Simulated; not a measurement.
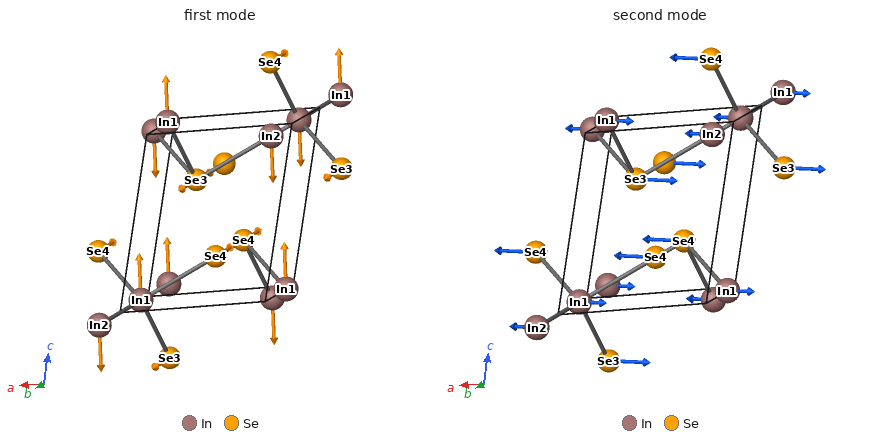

The system is InSe (C2/m, No. 12; 4 atoms in the cell); the picture shows the reference structure; its two panels give the patterns of the first and the second mode as arrows. The energy is mapped over two normal modes frozen in (zone-centre modes of the 4-atom cell of this scan). First axis: amplitude of mode 4 (62 cm⁻¹), largest displacement. Second axis: amplitude of mode 10 (159 cm⁻¹), largest displacement. Nothing is relaxed (the cell and all other modes fixed). The grid has 7 × 7 points; 28 points were computed and 21 follow by symmetry. Points are written as (first, second). Energies are in meV per cell, from the lowest grid point. All numbers below come from DFT PBE, scalar-relativistic, plane waves, PAW. Settings: cutoff 420 eV, k-mesh 8×8×6 in the order of the run's cell vectors, gaussian smearing 0.05 eV, no spin polarisation.

Its coordinates:

```
CELL_PARAMETERS angstrom
5.74189 -2.06238 -0.13064
5.74189 2.06238 -0.13064
-1.66235 0.00000 5.46037
ATOMIC_POSITIONS crystal
In 0.88790 0.88790 0.05330
In 0.11210 0.11210 0.94670
Se 0.66633 0.66633 0.69521
Se 0.33367 0.33367 0.30479
```

Range: amplitude of mode 4 (62 cm⁻¹), largest displacement from −0.162 to 0.162 Å; amplitude of mode 10 (159 cm⁻¹), largest displacement from −0.121 to 0.121 Å.

What will the energy surface look like?

Answer. The lowest grid point is at (0.000 Å, 0.000 Å). No other kind of well shows on this grid. The highest grid point, (0.162 Å, −0.121 Å), lies 222 meV above the lowest. The gap on the k-mesh is 1.1 eV at the lowest point and runs from 0.8 to 1.1 eV over the map.

```tsv
second ↓, first →	−0.162	−0.108	−0.054	0.000	0.054	0.108	0.162
0.121	192	167	153	151	161	185	222
0.081	117	88	71	67	75	97	133
0.040	72	41	23	17	24	45	81
0.000	57	26	7	0	7	28	63
−0.040	72	41	23	17	24	45	81
−0.081	117	88	71	67	75	97	133
−0.121	192	167	153	151	161	185	222
```

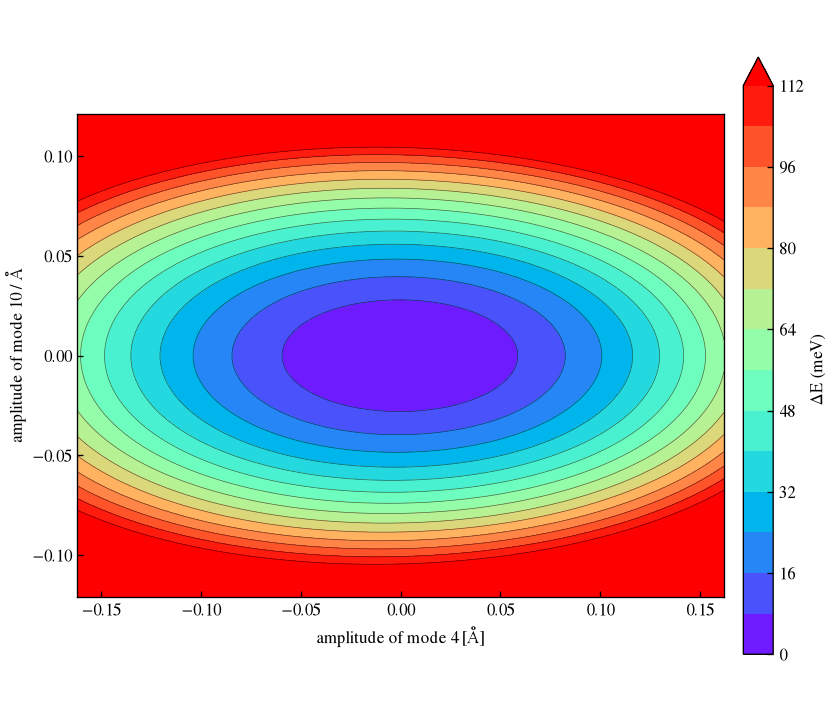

Drawn: filled contours, one colour for all values above the top of the scale. Between grid points the surface is interpolated.

Time for the 28 points that were run: 20 min on 2 threads of Arm Neoverse N1, with other jobs on the host.

PAW datasets: the set soft_1.
